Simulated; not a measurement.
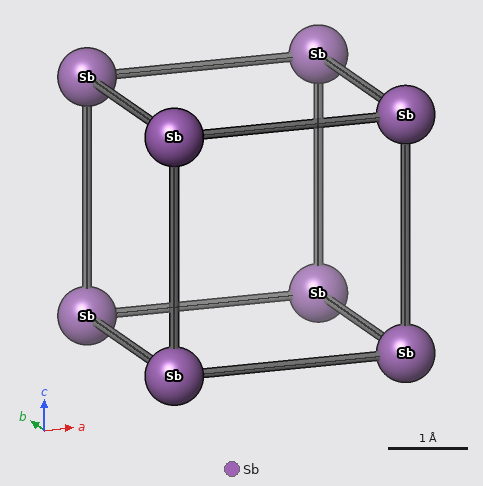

The figure gives a ball-and-stick picture of the atoms, viewed slightly off an axis. The lines enclose the conventional unit cell; boundary atoms appear with their images.

The element is antimony. Space group Pm-3m (No. 221), lattice primitive cubic. It adopts the structure known as simple cubic (α-Po type). The cell holds one atom. The coordination shell of Sb holds six Sb in an octahedral arrangement at about 3.2 Å. The bonds build a three-dimensional framework.

Starting structure: a structure as deposited in the Crystallography Open Database. Earlier steps of the study may have refined or changed the cell and positions. A calculation with the program used it as input.

Time and hardware: the PBE single point behind this took 3.2 s on one thread of Intel Xeon Platinum 8488C (Sapphire Rapids). The host was shared, and the program was a development build.
